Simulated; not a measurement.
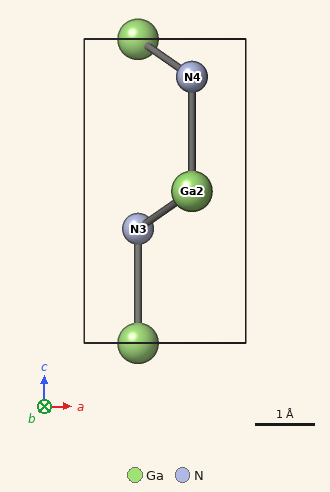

**Figure 1.** The input geometry of run 1 (ball-and-stick view of the cell of the calculation, along the b axis; atoms are numbered from 1 in the order of the input). Near neighbours in the crystal (not all of them lie inside the picture): Ga has 4 N at 1.95 Å; N has 4 Ga at 1.95 Å.

# What a change does: band-structure calculation on GaN

System: GaN (P6₃mc, 4 atoms in the cell).
Method of run 1: DFT, r2SCAN, plane waves, PAW, no spin polarisation.

The structure derives from an entry of the Crystallography Open Database. The geometry comes from this level: r2SCAN. Text and figures count atoms from 1; the logs count them from 0 in places.

Input file, run 1:
```yaml
crystal:
  lattice:
    - [3.183149604, 0.0, 0.0]
    - [-1.591574802, 2.7566884211, 0.0]
    - [0.0, 0.0, 5.1836257291]
  atoms:
    - { symbol: Ga, position: [0.3333333333, 0.6666666667, -0.0008868475] }
    - { symbol: Ga, position: [0.6666666667, 0.3333333333, 0.4991131525] }
    - { symbol: "N", position: [0.3333333333, 0.6666666667, 0.3758868475] }
    - { symbol: "N", position: [0.6666666667, 0.3333333333, 0.8758868475] }
kpoints:
  mp_grid: { grid: [12, 12, 6] }
  band_path:
    path:
      - [0.0, 0.0, 0.0]
      - [0.5, 0.0, 0.0]
      - [0.3333333333, 0.3333333333, 0.0]
      - [0.0, 0.0, 0.5]
      - [0.5, 0.0, 0.5]
      - [0.3333333333, 0.3333333333, 0.5]
    npoints: 1
hamiltonian:
  xc: r2scan
scf:
  occupations: { method: fixed }
  n_extra_bands: 5
output:
  forces: true
  stress: true
  eigenvalues: true
```

Launched with:
```bash
dft run input.yaml --threads 2 --pin off --max-ram 3686MiB --backend cpu --events-out ev --progress --plain --runs-dir out
```

Hardware: 2 threads of Intel Xeon @ 2.50GHz (Skylake/Cascade Lake), 189 GiB of memory available, shared host.

Output, shortened to warnings, some set-up lines, iterations and results (run 1):
```
Basis set: ecut = 500 eV, 1129 PW (Γ), exchange–correlation on 96×96×160 points (64 copies of the dense FFT grid, shifted against one another)
Symmetry: 12 space group operations
k-points: 76 of 864 (time reversal used)
Initial density: superposition of atomic densities (neutral atoms: chi_scale 0, normalization atom), corrected by the library's trained network
[...]
SCF iter   1: F=—  HF=-8352.711595 eV  |F-HF|=—  |Δ(HF+E_count)|=         —  Δρ=1.25e-2  dr2=2.67e-2  dr2_τ=1.92e-1  ethr=1.77e-3  ⟨swp⟩=4.2  Hψ=6205  notcnv=0  defer=148
SCF iter   2: F=—  HF=-8352.774931 eV  |F-HF|=—  |Δ(HF+E_count)|=   6.33e-2  Δρ=5.84e-3  dr2=9.42e-3  dr2_τ=3.15e-4  ethr=7.41e-5  ⟨swp⟩=2.8  Hψ=3955  notcnv=0  defer=221
SCF iter   3: F=—  HF=-8352.774400 eV  |F-HF|=—  |Δ(HF+E_count)|=   5.31e-4  Δρ=3.68e-3  dr2=2.61e-3  dr2_τ=8.86e-5  ethr=2.62e-5  ⟨swp⟩=3.0  Hψ=3058  notcnv=0  defer=225
SCF iter   4: F=—  HF=-8352.774424 eV  |F-HF|=—  |Δ(HF+E_count)|=   2.40e-5  Δρ=2.90e-4  dr2=2.16e-5  dr2_τ=8.55e-6  ethr=7.26e-6  ⟨swp⟩=3.0  Hψ=3027  notcnv=0  defer=225
SCF iter   5: F=—  HF=-8352.774446 eV  |F-HF|=—  |Δ(HF+E_count)|=   2.20e-5  Δρ=1.31e-4  dr2=3.89e-6  dr2_τ=4.52e-7  ethr=6.01e-8  ⟨swp⟩=2.0  Hψ=2909  notcnv=0  defer=80
SCF iter   6: F=—  HF=-8352.774451 eV  |F-HF|=—  |Δ(HF+E_count)|=   4.40e-6  Δρ=3.99e-5  dr2=7.57e-7  dr2_τ=3.50e-8  ethr=1.08e-8  ⟨swp⟩=2.7  Hψ=3040  notcnv=0  defer=88
SCF iter   7: F=—  HF=-8352.774451 eV  |F-HF|=—  |Δ(HF+E_count)|=   5.16e-8  Δρ=1.75e-5  dr2=1.36e-7  dr2_τ=9.49e-9  ethr=2.10e-9  ⟨swp⟩=2.1  Hψ=2998  notcnv=0  defer=86
SCF iter   8: F=-8352.774451 eV  HF=-8352.774451 eV  |F-HF|=1.81e-8  |Δ(HF+E_count)|=   2.14e-8  Δρ=8.29e-6  dr2=3.09e-8  dr2_τ=5.74e-10  ethr=2.78e-10  ⟨swp⟩=8.9  Hψ=7648  …
SCF 1 converged in 8 iterations: F = -8352.774451 eV  dr2 = 3.09e-8
NSCF: frozen V_eff on 6 k-points
SCF converged after 8 iterations
Free energy (F): -8352.774451 eV
Harris-Foulkes:  -8352.774451 eV  (|F-HF|=1.81e-8)
Internal energy: -8352.774451 eV  (E = F + TS)
E sigma→0 (E₀):  -8352.774451 eV
Fermi energy:    9.486121 eV
--- Per-component energies (eV) ---
  E_band       = -29.669615
  E_kinetic    = 494.362701
  E_local      = -3904.081405  (includes V_loc(G=0)·N_el)
  E_nonlocal   = 952.976959
  E_hartree    = 1801.783676
  E_xc         = -243.547653
  E_vxc        = -287.263765  (∫ρ·V_xc dr)
  E_paw        = -4274.771291  (= ΣΔE_a)
  E_vpaw       = -904.916306  (= ΣTr[D̂ρ^β])
  E_aug_tail   = -0.000045  (compensation charges beyond the density's cutoff)
  E_vtau       = 15.681737  (kinetic-family band-sum trace: ∫τ·v_τ [+ j·A + Jᵃ·Aᵃ] dr)
  E_ewald      = -3178.132124
  E_core_change = -1.365269  (= ΣΔE_core)
  E_smearing   = -0.000000  (= −TS)
  E_closure    = 0.000000  (closes the sum)
  Σ components = -8352.774451   (vs F -8352.774451, Δ=0.00e0)
--- Forces (eV/Å), atoms counted from 1 ---
  atom   1  Ga    -0.00000000    -0.00000000    -0.00030889
  atom   2  Ga     0.00000000     0.00000000    -0.00030889
  atom   3  N     -0.00000000    -0.00000000     0.00032328
  atom   4  N      0.00000000     0.00000000     0.00032328
  max |Σ_I F_I| component: 2.88e-5 eV/Å
--- Stress (GPa, compression-positive) ---
       -0.006608       0.000000       0.000000
        0.000000      -0.006608       0.000000
        0.000000       0.000000       0.001410
  P = ⅓ Tr σ = -0.0039 GPa (-0.039 kbar)
```

Run 2 used a changed input.

The two runs side by side:

| quantity | run 1 | run 2 |
| --- | --- | --- |
| outcome | converged | converged |
| free energy per atom (eV) | −2088.1936 | −2083.9521 |
| gap on the mesh (eV) | 2.35 | 1.93 |
| pressure (GPa) | 0.00 | 6.21 |
| largest force (eV/Å) | 0.000 | 0.005 |
| SCF iterations | 8 | 6 |
| irreducible k-points | 76 | 76 |
| plane waves at Γ | 1129 | 893 |
| wall time (shared host) | 23 s | 10 s |

Which change of the input explains these differences?

The change (lines with − go, lines with + come):
```diff
-  xc: r2scan
+  xc: pbe
```

The total energies belong to different methods, so their difference says nothing on which is more stable or more accurate. The gap on the mesh goes from 2.35 to 1.93 eV. The pressure goes from 0.00 to 6.21 GPa. The functional changes from r2SCAN to PBE. The SCF takes 6 iterations against 8. The default cutoff goes from 500 to 420 eV with the change. The plane waves at Γ go from 1129 to 893. On the same kind of shared host run 2 took about 0.45 times as long.

Output, shortened to warnings, some set-up lines, iterations and results (run 2):
```
Basis set: ecut = 420 eV, 893 PW (Γ), exchange–correlation on 48×48×72 points (8 copies of the dense FFT grid, shifted against one another)
Symmetry: 12 space group operations
k-points: 76 of 864 (time reversal used)
Initial density: superposition of atomic densities (neutral atoms: chi_scale 0, normalization atom), corrected by the library's trained network
[...]
SCF iter   1: F=—  HF=-8335.807655 eV  |F-HF|=—  |Δ(HF+E_count)|=         —  Δρ=8.51e-4  dr2=1.93e-4  ethr=1.77e-3  ⟨swp⟩=4.2  Hψ=6096  notcnv=0  defer=147
SCF iter   2: F=—  HF=-8335.808258 eV  |F-HF|=—  |Δ(HF+E_count)|=   6.02e-4  Δρ=3.99e-4  dr2=2.62e-5  ethr=5.37e-7  ⟨swp⟩=2.1  Hψ=3887  notcnv=0  defer=225
SCF iter   3: F=—  HF=-8335.808372 eV  |F-HF|=—  |Δ(HF+E_count)|=   1.14e-4  Δρ=1.87e-4  dr2=7.02e-6  ethr=7.28e-8  ⟨swp⟩=2.0  Hψ=2972  notcnv=0  defer=125
SCF iter   4: F=—  HF=-8335.808400 eV  |F-HF|=—  |Δ(HF+E_count)|=   2.80e-5  Δρ=5.47e-5  dr2=9.55e-7  ethr=1.95e-8  ⟨swp⟩=2.0  Hψ=3008  notcnv=0  defer=224
SCF iter   5: F=-8335.808403 eV  HF=-8335.808403 eV  |F-HF|=2.40e-7  |Δ(HF+E_count)|=   2.49e-6  Δρ=1.87e-5  dr2=9.54e-8  ethr=2.65e-9  ⟨swp⟩=2.0  Hψ=3038  notcnv=0  defer=224
SCF iter   6: F=-8335.808403 eV  HF=-8335.808403 eV  |F-HF|=3.89e-9  |Δ(HF+E_count)|=   2.59e-7  Δρ=4.17e-6  dr2=7.00e-9  ethr=2.65e-10  ⟨swp⟩=7.2  Hψ=8932  notcnv=0
SCF 1 converged in 6 iterations: F = -8335.808403 eV  dr2 = 7.00e-9
NSCF: frozen V_eff on 6 k-points
SCF converged after 6 iterations
Free energy (F): -8335.808403 eV
Harris-Foulkes:  -8335.808403 eV  (|F-HF|=3.89e-9)
Internal energy: -8335.808403 eV  (E = F + TS)
E sigma→0 (E₀):  -8335.808403 eV
Fermi energy:    9.762540 eV
--- Per-component energies (eV) ---
  E_band       = -7.963375
  E_kinetic    = 494.945061
  E_local      = -3897.409559  (includes V_loc(G=0)·N_el)
  E_nonlocal   = 948.867045
  E_hartree    = 1794.524954
  E_xc         = -257.813436
  E_vxc        = -268.572366  (∫ρ·V_xc dr)
  E_paw        = -4240.790468  (= ΣΔE_a)
  E_vpaw       = -874.843762  (= ΣTr[D̂ρ^β])
  E_aug_tail   = 0.000124  (compensation charges beyond the density's cutoff)
  E_ewald      = -3178.132124
  E_smearing   = -0.000000  (= −TS)
  E_closure    = -0.000000  (closes the sum)
  Σ components = -8335.808403   (vs F -8335.808403, Δ=0.00e0)
--- Forces (eV/Å), atoms counted from 1 ---
  atom   1  Ga    -0.00000000    -0.00000000     0.00468605
  atom   2  Ga     0.00000000     0.00000000     0.00468605
  atom   3  N     -0.00000000    -0.00000000    -0.00469784
  atom   4  N      0.00000000     0.00000000    -0.00469784
  max |Σ_I F_I| component: 2.36e-5 eV/Å
--- Stress (GPa, compression-positive) ---
        6.179032       0.000000       0.000000
       -0.000000       6.179032       0.000000
        0.000000       0.000000       6.260885
  P = ⅓ Tr σ = 6.2063 GPa (62.063 kbar)
```

For run 2: The cell is under a pressure of 6.2 GPa at this level, so it is not at its equilibrium volume.
